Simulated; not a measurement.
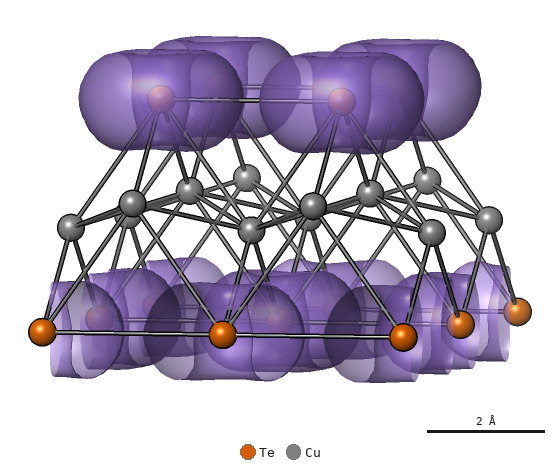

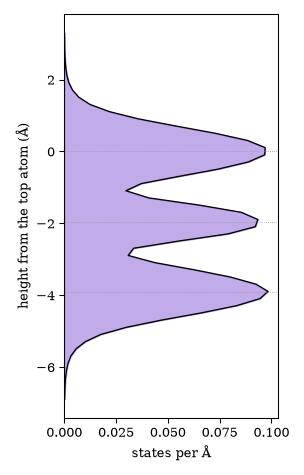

Density of all states between 0.00 and +0.25 eV (zero: the Fermi level) of monolayer CuTe: purple isosurface at 7.6 × 10⁻³ e/Å³, seen from the side, and the full density summed over planes, the part near the nuclei included (dotted lines mark the atomic planes).

The first picture shows the smooth PAW orbitals' density alone, which lacks about 22 % of these states' charge, near the nuclei; the shares below count all of it.

Theory: DFT PBE+D3(BJ), scalar-relativistic, plane waves, PAW. Cutoff 420 eV, 22 × 18 k-points, Gaussian smearing 0.05 eV, dipole correction. No spin polarisation. Spin–orbit coupling is left out; with Te it can shift levels and gaps. The run couldn't confirm all of its levels under its output density. The run warns that the functional's potential is rough in the thin density of the vacuum, where the tip is; weak contrasts and barriers may feel it. On this mesh the free atoms still feel up to 0.08 eV/Å.

### Where in the slab do these states sit?

The window holds 0.42 states per cell. Shares by plane (space cut midway between planes), top to bottom: Te 36 %, Cu (2 atoms) 28 %, Te 36 %; the outer planes' shares include the vacuum, and density in a gap between layers is shared out between the planes on either side.

Run times: 3 timed runs behind this (inputs of 4 atoms) needed 68 s to 5 min of wall time each, on one thread of Arm Neoverse V2. For example: PBE+D3(BJ) relaxation, 68 s. Launch command: `dft run input.yaml --threads 1 --pin off --max-ram 2211MiB --backend cpu --events-out ev --progress --plain --runs-dir out`. The hosts were shared, and the program was a development build.
